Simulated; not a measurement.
Si$_{4}$SO$_{8}$ (slab)

The calculation's input:

```
crystal:
  lattice:
    - [5.0267385392, 0.0, 0.0]
    - [-2.5133692696, 4.4641492588, 0.0]
    - [0.0, 0.0, 25.7508055714]
  atoms:
    - { symbol: O, position: [0.2311027574, 0.6462280352, 0.3300867608] }
    - { symbol: Si, position: [0.3169824282, 0.6339648563, 0.3905849928] }
    - { symbol: O, position: [0.452439279, 0.404878558, 0.3959070206] }
    - { symbol: O, position: [0.5736164919, 0.9632104634, 0.4107510701] }
    - { symbol: O, position: [0.0107711844, 0.5215423687, 0.4255951197] }
    - { symbol: Si, position: [0.6462280352, 0.2924560704, 0.4309171474] }
    - { symbol: O, position: [0.5522936911, 0.2796003728, 0.493062519] }
    - { symbol: Si, position: [0.617912865, 0.273915836, 0.553423905] }
    - { symbol: O, position: [0.7191904829, 0.0225863895, 0.5672729571] }
    - { symbol: O, position: [0.8868939219, 0.5996347902, 0.5751489759] }
    - { symbol: O, position: [0.306088267, 0.1859913298, 0.5867931186] }
    - { symbol: Si, position: [0.9522262688, 0.9291928631, 0.594091935] }
    - { symbol: S, position: [0.9522262688, 0.9291928631, 0.677972806], spin: 2.0 }
basis:
  ecutwfc: 420
kpoints:
  mp_grid: { grid: [6, 6, 1] }
hamiltonian:
  xc: pbe
scf:
  occupations: { method: gaussian, width: 0.05 }
output:
  forces: true
  eigenvalues: true
  populations: true
  write_density: true
  write_potential: true
  elf: true
  volumetric_format: npy
magnetization:
  spin_polarized: true
relax:
  adjacent_minimum: "off"
  f_tol: 0.02
  max_steps: 25
  constraints:
    - { sites: [0, 1, 2, 3, 4, 5, 6, 7, 8, 9, 10, 11] }
    - { site: 12, fix: xy }
efield:
  axis: 3
  dipole_correction: true
  ramp_width: 0.04
```

Command:

```sh
dft run input.yaml --threads 2 --pin off --max-ram 5120MiB --backend cpu --events-out ev --progress --plain --runs-dir out
```

Relaxed with some atoms held in place (force components of up to 1.3 eV/Å remain on those); spin-polarised.

These are results of DFT PBE, scalar-relativistic, plane waves, PAW, not measurements.

Core electrons are frozen (PAW), and the valence fields are smoothed inside the atomic spheres.

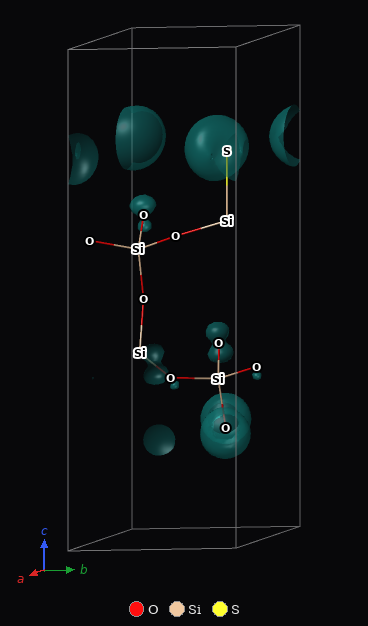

Figure 1. Isosurfaces of the magnetisation density (up minus down) at +0.04 (teal) and −0.04 e/Å³ (pink), seen slightly off an axis. Sticks mark near contacts.

### Which atoms carry the moments, and with what signs?

The spin density sits on O: +0.6 μB; S: +0.5 μB in one cell of 13 atoms: parallel moments (a ferromagnetic arrangement) in this solution. The cell of the calculation (13 atoms) carries 2.0 μB of net spin moment.

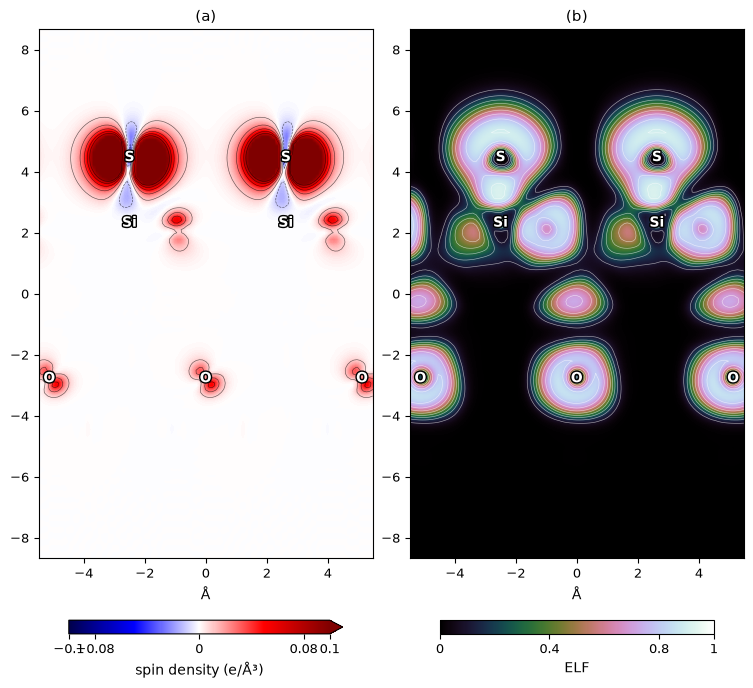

Figure 2. (a) spin density (up minus down); (b) electron localisation function on the (11̄0) plane of the calculation cell, a cut from vacuum to vacuum.

### Describe what can be read from this map.

- The plane passes through O, Si and S nuclei.
- Atoms just off the plane (O, 0.3 Å away) can leave unmarked features too.
- Si–S (2.14 Å): the ELF peaks at about 0.95 between the atoms.
- The ELF also peaks beside O and S, away from the bonds: non-bonding electrons, paired or unpaired.

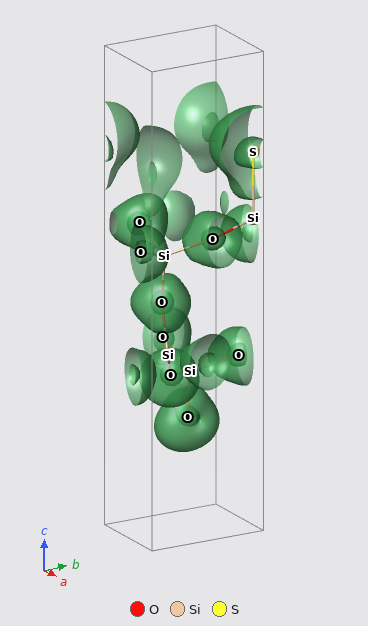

Figure 3. Isosurface of the electron localisation function at 0.7 (green), seen slightly off an axis. Core shells and regions of very low density are left out. Sticks mark near contacts.

### What do the ELF domains correspond to?

At this value the surface marks out eight regions on O in which the atom's valence shell and bonds are merged and one region on S in which the atom's valence shell and bonds are merged, counted in one cell of 13 atoms. Counts are for one cell; the picture repeats the cell along the surface. Profiles from the grid: Si–O (1.59 Å): the ELF peaks at about 0.85 between the atoms.

### Does the calculation make it a metal, or give it a gap?

It has no gap at the Fermi level in this calculation.

Cost: the PBE relaxation behind this (13 atoms in its input) took 7.9 min (wall time) on 2 threads of Arm Neoverse V2, with a peak memory of 1.3 GiB. The host was shared, so the time is rough. The program was a development build.
